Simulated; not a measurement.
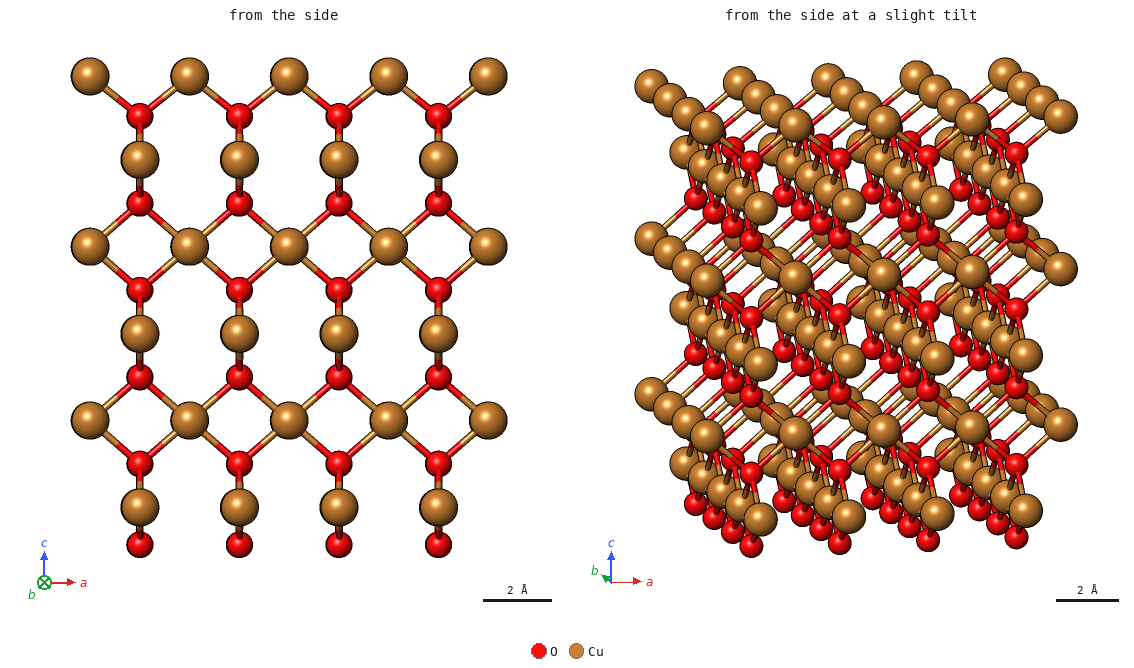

A ball-and-stick picture of a periodic slab, seen from the side and from the side at a slight tilt. The surface normal points up in side views; the vacuum is left out. 4×4 cells are drawn in the plane, with atoms at the edges repeated.

The cell holds 6 Cu, 6 O. The slab was cut from bulk CuO (Cccm).

Question: What is exposed at the top and at the bottom?

Answer: The top face ends in Cu, the bottom face in O. The faces differ, so the slab can carry a dipole.

Question: What height do the atoms span?

Answer: About 14 Å from the lowest to the highest atom.

Question: Name the atomic layers in order from the top face down.

Answer: Twelve planes: Cu / O / Cu / O / Cu / O / Cu / O / Cu / O / Cu / O.

Question: Name the surface by its Miller indices.

Answer: (0 0 1).

Electronic-structure method: unnamed code, DFT PBE, scalar-relativistic, plane waves, PAW. Parameters: E_cut = 420 eV, k-grid 12×12×1, Gaussian smearing of 0.1 eV, no spin polarisation.

Question: Work functions?

Answer: 4.51 eV at the top and 8.23 eV at the bottom.

It derives from a structure based on an entry of the Materials Project, from which, or from its relaxed cell, a slab was cut. The atoms were relaxed in a fixed cell with DFT PBE, scalar-relativistic, plane waves, PAW.

Cost: the PBE relaxation behind this (12 atoms in its input) needed 17 min on 2 threads of Arm Neoverse V1, with a peak memory of 1.3 GiB. The command was `dft run input.yaml --threads 2 --pin off --max-ram 5120MiB --backend cpu --events-out ev --progress --plain --runs-dir out`. The host was shared with other jobs. The program was a development build.
